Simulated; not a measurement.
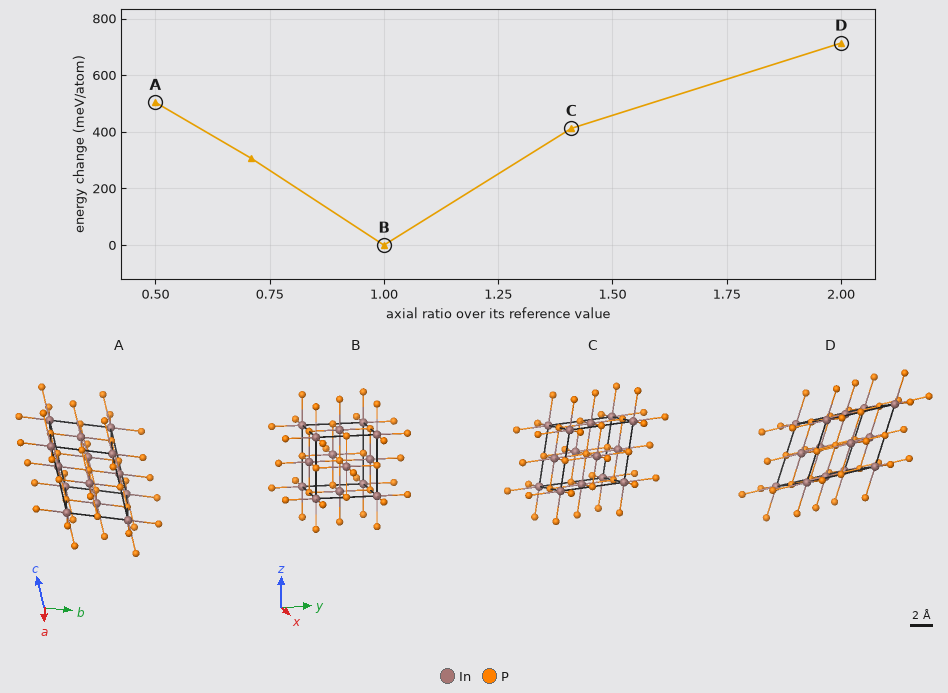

Solid InP (Fm-3m): the ratio of the cell's length along [111] to its lengths across, counted as 1 for the reference, is changed at fixed volume (a trigonal path), with the atoms kept at their fractional coordinates. x, y and z are the Cartesian axes of the input. The lettered frames are marked on the plot. A ball-and-stick model of the conventional cell (4 times the calculation's cell), seen slightly off an axis. Lengths and directions refer to the drawn axes.

Level of theory: DFT r2SCAN, scalar-relativistic, plane waves, PAW. Settings: plane-wave cutoff 500 eV; k-point mesh 16 × 16 × 16; occupations gaussian; smearing width 0.15 eV; no spin polarisation. Energies (free energies at the smearing named) are counted from the cell as listed in its source, which wasn't relaxed.

What does the scan show?

The lowest computed point lies at the relative ratio 1.00 (0 meV/atom). The end points stand at 504 meV/atom (0.50) and 713 meV/atom (2.00). The unrelaxed reference is under a pressure of −7.4 GPa. The distortion takes the space group from Fm-3m to R-3m, except for Pm-3m at 0.50. At the relative ratio 2.00 the cell of the drawing goes a 5.710 → 6.409 Å, b 5.710 → 6.409 Å, c 5.710 → 6.409 Å, α 90.0° → 60.0°, β 90.0° → 60.0°, γ 90.0° → 60.0°.

Time and hardware: 5 of the runs behind this (r2SCAN single point; inputs of 2 atoms) needed 10 to 29 s of wall time each (median 20 s), on one thread (processor not recorded). The program was a development build.
